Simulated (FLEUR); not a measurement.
# HfN: 5 runs along one coordinate

System: HfN (2 atoms in the cell).
Method: Kohn-Sham DFT of a periodic cell, BLYP, all-electron, no spin polarisation (FLEUR MaX-R8.1 (later development tree)).

The 5 runs differ only in the geometry, by an even scaling of the cell at fixed fractional positions. The structure derives from an entry of the Crystallography Open Database.

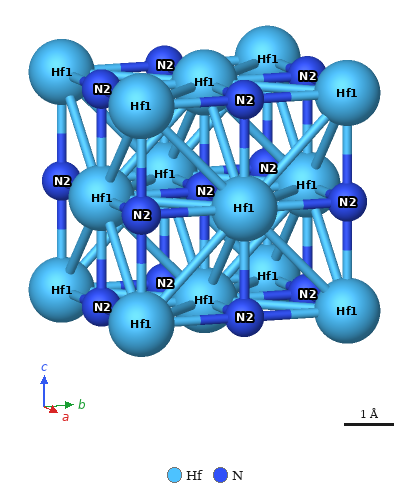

Figure 1. The structure of run 3 (ball-and-stick view of the cell 4 times as large as that of the calculation, set on its symmetry axes, seen slightly off an axis; atoms are numbered from 1 in the order of the input).

## Input of run 3
```
<?xml version="1.0" encoding="UTF-8" standalone="no"?>
<fleurInput fleurInputVersion="0.39">
   <comment>
      HfN                                                                                                 
   </comment>
   <calculationSetup>
      <cutoffs Kmax="4.93" Gmax="15.3" GmaxXC="15.3" numbands="0"/>
      <scfLoop itmax="60" minDistance="0.00001" maxIterBroyd="15" imix="Anderson" alpha="0.05" precondParam="0.0" spinf="2.0" sdNocoIR="T"/>
      <coreElectrons ctail="T" frcor="F" kcrel="0" coretail_lmax="0"/>
      <xcFunctional name="LibXC" relativisticCorrections="F">
         <LibXCName exchange="gga_x_b88" correlation="gga_c_lyp"/>
      </xcFunctional>
      <magnetism jspins="1"/>
      <soc l_soc="F" theta="0.0" phi="0.0" spav="F"/>
      <expertModes spex="0" secvar="F"/>
      <geometryOptimization l_f="F" forcealpha="1.0" forcemix="BFGS" epsdisp="0.00001" epsforce="0.00001"/>
      <ldaU l_linMix="F" mixParam="0.05" spinf="1.0"/>
   </calculationSetup>
   <cell>
      <bzIntegration valenceElectrons="31.0" mode="hist" fermiSmearingEnergy="0.00183747">
         <kPointListSelection listName="default-1"/>
         <!-- k-points included here -->
         <xi:include xmlns:xi="http://www.w3.org/2001/XInclude" href="kpts.xml"> </xi:include>
      </bzIntegration>
      <!-- symmetry operations included here -->
      <xi:include xmlns:xi="http://www.w3.org/2001/XInclude" href="sym.xml"> </xi:include>
      <bulkLattice scale="1.0000000000">
         <bravaisMatrix>
            <row-1>    0.0000000000000000     4.2632221370975998     4.2632221370975998</row-1>
            <row-2>    4.2632221370975998     0.0000000000000000     4.2632221370975998</row-2>
            <row-3>    4.2632221370975998     4.2632221370975998     0.0000000000000000</row-3>
         </bravaisMatrix>
      </bulkLattice>
   </cell>
   <atomSpecies>
      <species name="Hafnium (Hf)" element="Hf" atomicNumber="72">
         <mtSphere radius="2.37" gridPoints="807" logIncrement="0.016"/>
         <atomicCutoffs lmax="10" lnonsphr="8"/>
         <electronConfig flipSpins="F">
            <coreConfig>(1s1/2) (2s1/2) (2p1/2) (2p3/2) (3s1/2) (3p1/2) (3p3/2) (4s1/2) (3d3/2) (3d5/2) (4p1/2) (4p3/2) (4d3/2) (4d5/2)</coreConfig>
            <valenceConfig>(5s1/2) (5p1/2) (5p3/2) (6s1/2) (4f5/2) (4f7/2) (5d3/2) (5d5/2)</valenceConfig>
            <stateOccupation state="(5d3/2)" spinUp="0.400000" spinDown="0.400000"/>
            <stateOccupation state="(5d5/2)" spinUp="0.600000" spinDown="0.600000"/>
         </electronConfig>
         <energyParameters s="6" p="6" d="5" f="4"/>
         <lo type="SCLO" l="0" n="5" eDeriv="0"/>
         <lo type="SCLO" l="1" n="5" eDeriv="0"/>
         <lo type="SCLO" l="2" n="5" eDeriv="2"/>
         <lo type="SCLO" l="3" n="4" eDeriv="2"/>
      </species>
      <species name="Nitrogen (N)" element="N" atomicNumber="7">
         <mtSphere radius="1.46" gridPoints="499" logIncrement="0.021"/>
         <atomicCutoffs lmax="8" lnonsphr="6"/>
         <electronConfig flipSpins="F">
            <coreConfig>(1s1/2)</coreConfig>
            <valenceConfig>(2s1/2) (2p1/2) (2p3/2)</valenceConfig>
            <stateOccupation state="(2p1/2)" spinUp="0.500000" spinDown="0.500000"/>
            <stateOccupation state="(2p3/2)" spinUp="1.000000" spinDown="1.000000"/>
         </electronConfig>
         <energyParameters s="2" p="2" d="3" f="4"/>
         <lo type="SCLO" l="0" n="2" eDeriv="2"/>
         <lo type="SCLO" l="1" n="2" eDeriv="2"/>
         <lo type="SCLO" l="2" n="3" eDeriv="2"/>
      </species>
   </atomSpecies>
   <atomGroups>
      <atomGroup species="Hafnium (Hf)">
         <relPos label="                   1">.0000000000 .0000000000 .0000000000</relPos>
         <force calculate="T" relaxXYZ="TTT"/>
      </atomGroup>
      <atomGroup species="Nitrogen (N)">
         <relPos label="                   2">1.000/2.000 1.000/2.000 1.000/2.000</relPos>
         <force calculate="T" relaxXYZ="TTT"/>
      </atomGroup>
   </atomGroups>
   <output dos="F" band="F" slice="F">
      <checks vchk="F" cdinf="F"/>
      <bandDOS minEnergy="-.5*Htr" maxEnergy="0.5*Htr" sigma="0.015" storeEVData="T"/>
      <vacuumDOS vacdos="F" integ="F" star="F" nstars="0" locx1="0.0" locy1="0.0" locx2="0.0" locy2="0.0" nstm="0" tworkf="0.0"/>
      <unfoldingBand unfoldBand="F" supercellX="1" supercellY="1" supercellZ="1"/>
      <plotting iplot="0" polar="F">
         <plot TwoD="T" vec1="  1.0  0.0  0.0" vec2="  0.0  1.0  0.0" vec3="  0.0  0.0  1.0" zero="  0.0  0.0  0.0" file="plot"/>
      </plotting>
      <chargeDensitySlicing numkpt="0" minEigenval="0.0" maxEigenval="0.0" nnne="0" pallst="F"/>
      <specialOutput eonly="F"/>
      <moessbauerParams electricFieldGradient="T" isomerShift="T" coreHyperfine="T" valenceHyperfine="T"/>
      <magneticCircularDichroism mcd="F" energyLo="-10.0" energyUp="0.0"/>
   </output>
  <!-- We include the file relax.xml here to enable relaxations (see documentation) -->
  <xi:include xmlns:xi="http://www.w3.org/2001/XInclude" href="relax.xml"> <xi:fallback/> </xi:include>
</fleurInput>
```

Command:
```bash
inpgen -f crystal.txt -profile fastHighL; fleur_MPI
```

Run 4 has the same physical settings and fractional positions; its lattice vectors (Å) are:
```
   0.000000    2.285688    2.285688
   2.285688    0.000000    2.285688
   2.285688    2.285688    0.000000
```

## Results, with one run withheld

| run | volume per atom (Å³) | free energy per atom, from the lowest run given (meV) |
| --- | --- | --- |
| 1 | 10.793 | 142.22 |
| 2 | 11.023 | 94.53 |
| 3 | 11.482 | 30.75 |
| 4 | 11.941 | ? |
| 5 | 12.171 | 0.00 |

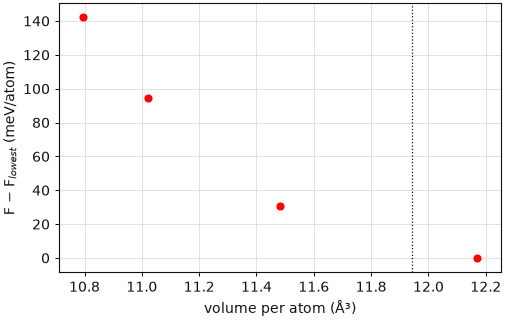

Figure 2. Free energy per atom of the runs given; the dotted line marks run 4.

Fit the runs given and predict run 4.

A quadratic polynomial in V^(−2/3) (the Birch–Murnaghan form), fitted to the 4 runs given, misses them by at most 0.01 meV per atom. With x = V^(−2/3) − 0.19803 Å⁻², it reads F = 45.424 + 10394 x + 5.9397e+05 x² (meV per atom). At run 4 it gives 2.66 meV per atom, and the run itself gives 2.87. The fit has its minimum at 12.143 Å³ per atom, where V d²F/dV² gives 250 GPa: the bulk modulus at this level, since symmetry fixes the shape and the positions.

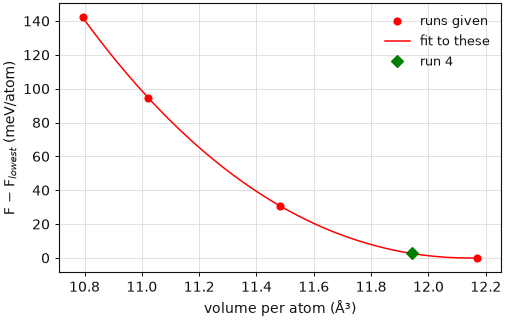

Figure 3. The fit and the withheld run.

## Output (run 4)
```
Welcome to FLEUR        (www.flapw.de)
      MaX-Release 8.1          (www.max-centre.eu)
 func_ids         131         106         131         106
The functional 'Becke 88' is an exchange functional, it belongs to the 'GGA' family and is defined in the reference(s):
[1] A. D. Becke.,  Phys. Rev. A 38, 3098 (1988)
The functional 'Lee, Yang & Parr' is a correlation functional, it belongs to the 'GGA' family and is defined in the reference(s):
[1] C. Lee, W. Yang, and R. G. Parr.,  Phys. Rev. B 37, 785 (1988)
[2] B. Miehlich, A. Savin, H. Stoll, and H. Preuss.,  Chem. Phys. Lett. 157, 200 (1989)
 Using same functional for VXC and EXC

 ========== k-point set info ==========
 Selected k-point list: default-1
 k-point list type: mesh
 10 x 10 x 10
 Number of k points: 47

 ------------Calculation Setup---------------------------
 Number of MPI-tasks      :            1
 Number of PE/node        :            1
 Number of OMP-threads    :            1
 Most efficient MPI parallelization for:
           1          47
 Additional eigenvalue parallelization possible
 Number of basis functions:          388
 Approximate size of matrices (H+S) per k-point:         0.002 GB
 --------------------------------------------------------

 Iteration:     1   Distance:      51.58347807 me/bohr^3

 Iteration:     2   Distance:      47.21644681 me/bohr^3

 Iteration:     3   Distance:      27.88905782 me/bohr^3

 Iteration:     4   Distance:      18.88565269 me/bohr^3

 Iteration:     5   Distance:       6.25116575 me/bohr^3

 Iteration:     6   Distance:       0.51512516 me/bohr^3

 Iteration:     7   Distance:       0.47371767 me/bohr^3

 Iteration:     8   Distance:       0.03733323 me/bohr^3

 Iteration:     9   Distance:       0.05720682 me/bohr^3

 Iteration:    10   Distance:       0.00915048 me/bohr^3

 Iteration:    11   Distance:       0.00982457 me/bohr^3

 Iteration:    12   Distance:       0.00198309 me/bohr^3

 Iteration:    13   Distance:       0.00017778 me/bohr^3

 Iteration:    14   Distance:       0.00024555 me/bohr^3

 Iteration:    15   Distance:       0.00001971 me/bohr^3

 Iteration:    16   Distance:       0.00001632 me/bohr^3

 Iteration:    17   Distance:       0.00000453 me/bohr^3

 ********************************************************************
 Run finished successfully
 Stop message:
   all done
 ********************************************************************
```

Notes: Spin–orbit coupling is left out, which matters for Hf. The cell holds an odd number of electrons but the run has no spin polarisation.

Timing: 5 timed runs behind this (BLYP equation of state; inputs of 2 atoms) needed 33 to 40 s of wall time each (median 36 s), on one thread of Arm Neoverse V1. The hosts were shared with other jobs.
